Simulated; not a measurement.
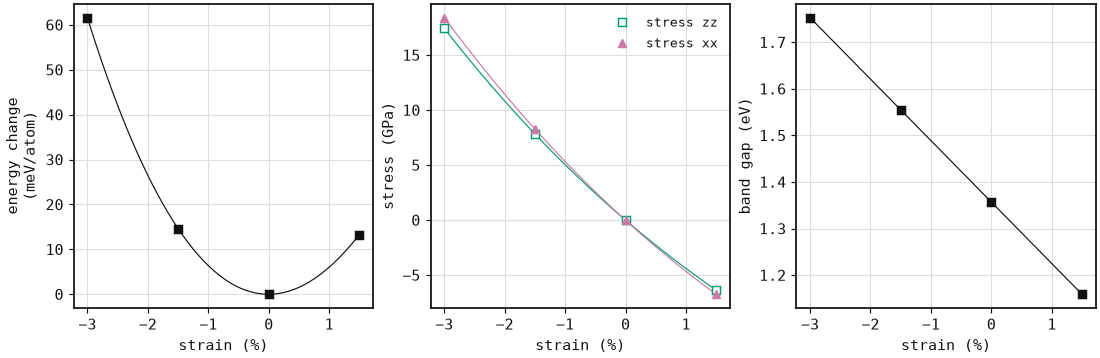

Plotted: energy change, stress zz, band gap and stress xx against strain for AlIn₂N₃, space group Cmc2_1 (No. 36).

Cell as given: a = 5.888 Å, b = 5.888 Å, c = 5.442 Å, α = 90.00°, β = 90.00°, γ = 59.84°; 12 atoms.

Method: energy, stress and cell of a relaxed crystal along a series of strains, atoms and what the cell freedom names relaxed within the symmetry; stress is positive in compression; plane waves with PAW datasets, Γ-centred k mesh; energies extrapolated to zero smearing. Level: r2SCAN, no spin polarisation.

wave cutoff 500 eV; k mesh 6×6×6; occupations Gaussian; smearing width 0.02 eV; strain kind isotropic; cell freedom cell held, all vectors scaled.

Question: Is the given structure stable along this path?

Answer: Yes: the energy rises on both sides of the starting structure, which is therefore a minimum along this path.

Question: How does the stress zz vary with strain?

Answer: It falls from 17.43 GPa at strain −3.0 % to −6.37 GPa at 1.5 %, and changes sign near 0.0 %.

Question: What happens to the gap?

Answer: It stays open and runs from 1.753 eV at strain −3.0 % to 1.159 eV at 1.5 %.

Question: What does the stress xx do across the range?

Answer: It falls from 18.41 GPa at strain −3.0 % to −6.74 GPa at 1.5 %, and changes sign near 0.0 %.

Wall time of the runs with 12 atoms in the input: r2SCAN single point, 55 s; r2SCAN relaxation (3 runs), 3.1 to 4.5 min each. They ran on 2 threads of AMD EPYC 7R43 (Zen 3). Launch command: `dft run input.yaml --threads 2 --pin off --max-ram 5120MiB --backend cpu --events-out ev --progress --plain --runs-dir out`. Each time covers all that its run computed. The hosts were shared with other jobs. The program was a development build.
